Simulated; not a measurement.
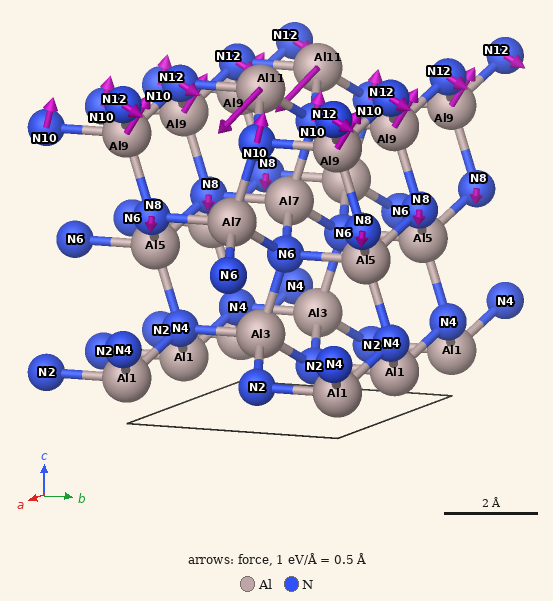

Starting geometry of a slab of composition AlN (cut from the P6_3mc phase) with the computed forces as purple arrows. The picture is a ball-and-stick view of the 2 × 1 repeat of the cell, outlined in the plane, without the vacuum, seen slightly off an axis.

Case: clean slab, lower half held. The slab is the (1 0 0) face of AlN. 6 atoms are held fixed.

Level of theory: DFT r2SCAN, scalar-relativistic, plane waves, PAW.

Input
```yaml
crystal:
  lattice:
    - [3.1066653474, 0.0, 0.0]
    - [0.0, 4.9784048409, 0.0]
    - [0.0, 0.0, 23.2777192611]
  atoms:
    - { symbol: Al, position: [0.0, 0.998307098, 0.3651560492] }
    - { symbol: "N", position: [0.0, 0.616692902, 0.3651560492] }
    - { symbol: Al, position: [0.5, 0.498307098, 0.4036828923] }
    - { symbol: "N", position: [0.5, 0.116692902, 0.4036828923] }
    - { symbol: Al, position: [0.5, 0.998307098, 0.4807365785] }
    - { symbol: "N", position: [0.5, 0.616692902, 0.4807365785] }
    - { symbol: Al, position: [0.0, 0.498307098, 0.5192634215] }
    - { symbol: "N", position: [0.0, 0.116692902, 0.5192634215] }
    - { symbol: Al, position: [0.0, 0.998307098, 0.5963171077] }
    - { symbol: "N", position: [0.0, 0.616692902, 0.5963171077] }
    - { symbol: Al, position: [0.5, 0.498307098, 0.6348439508] }
    - { symbol: "N", position: [0.5, 0.116692902, 0.6348439508] }
basis:
  ecutwfc: 500
kpoints:
  mp_grid: { grid: [9, 6, 1] }
hamiltonian:
  xc: r2scan
scf:
  occupations: { method: gaussian, width: 0.05 }
output:
  forces: true
  eigenvalues: true
  write_density: true
  write_potential: true
  elf: true
  volumetric_format: npy
relax:
  adjacent_minimum: "off"
  f_tol: 0.03
  max_steps: 70
  constraints: [{ sites: [0, 1, 2, 3, 4, 5] }]
efield:
  axis: 3
  dipole_correction: true
  ramp_width: 0.04
```

Run as
```bash
dft run input.yaml --threads 4 --pin off --max-ram 10240MiB --backend cpu --events-out ev --progress --plain --runs-dir out
```

> Is this structure relaxed? If not, where do the atoms go?

It isn't relaxed: the largest force vector, on Al11, is 2.92 eV/Å. The final displacements follow the starting forces only in part (cosine between the two patterns 0.81). The energy falls by 0.558 eV per cell of the calculation in 5 geometry steps. The largest force component left free by the constraints goes from 2.1 to 0.0048 eV/Å. The atom that moves furthest is Al11 (0.30 Å at 25° to the normal (−c side)). By element the largest moves are Al 0.30 Å, N 0.08 Å. The cell doesn't change. Among the contacts that change: Al11–N12 1.900 → 1.760 Å, N8–Al9 1.888 → 1.969 Å, Al9–N12 1.888 → 1.825 Å, Al7–N10 1.888 → 1.948 Å. Bond angles that change, for instance: Al7–N10–Al11 110.7° → 101.2°, N10–Al11–N12 108.2° → 116.1°, Al9–N12–Al9 110.7° → 116.6°. Cost: 2.2 min on 4 threads of Intel(R) Xeon(R) Platinum 8259CL CPU @ 2.50GHz (Skylake/Cascade Lake), on a shared host, peak memory 1.5 GiB.
